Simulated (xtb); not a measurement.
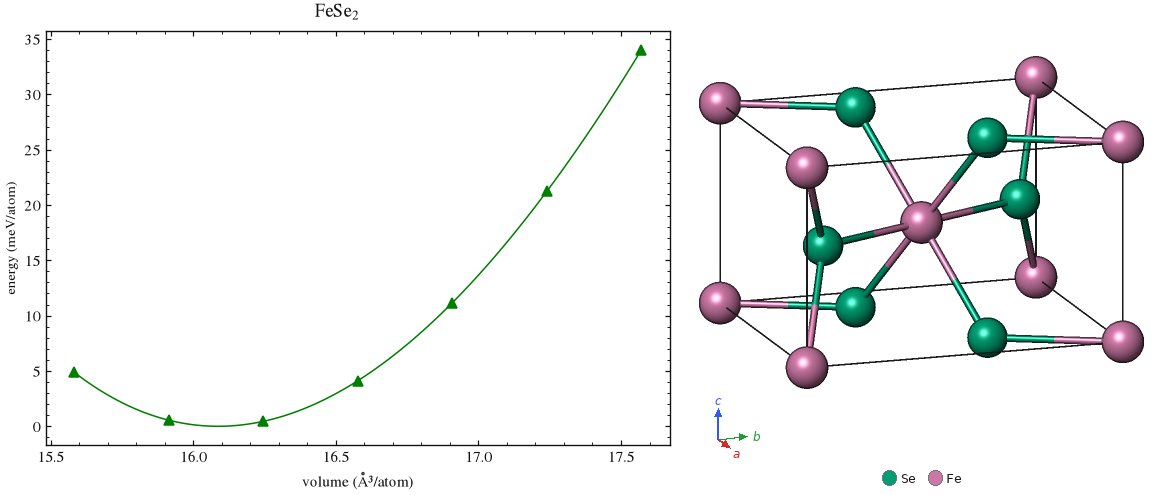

The plot gives the computed energy against volume for FeSe₂, space group Pnnm (No. 58). The conventional cell is drawn beside the plot.

Structure:
```
CELL_PARAMETERS angstrom
4.80020 0.00000 0.00000
0.00000 5.78230 0.00000
0.00000 0.00000 3.58340
ATOMIC_POSITIONS crystal
Se 0.28730 0.87010 0.50000
Se 0.71270 0.12990 0.50000
Se 0.78730 0.62990 0.00000
Se 0.21270 0.37010 0.00000
Fe 0.50000 0.50000 0.50000
Fe 0.00000 0.00000 0.00000
```

Method: interatomic potential or force field; energies at scaled volumes of the given cell, shape and fractions fixed, counted from the fit's minimum, third-order Birch-Murnaghan fit (xtb 6.7.1).

- method: GFN-FF
- potentials: GFN FF

### Give the fitted equation-of-state parameters.

A third-order Birch–Murnaghan fit gives V0 = 16.09 Å³/atom, B0 = 93.3 GPa and B′ = 4.4.

Keep in mind: periodic GFN-FF energy per atom depends on the supercell; the atomic fractions, and in a volume scan the shape, are frozen while scaling, which makes layered, chain and framework solids too stiff.

Run time: the xtb run behind this took 0.25 s of wall time on one thread of Arm Neoverse V1. The command was `xtb POSCAR --gfnff --grad`. The host was shared with other jobs.
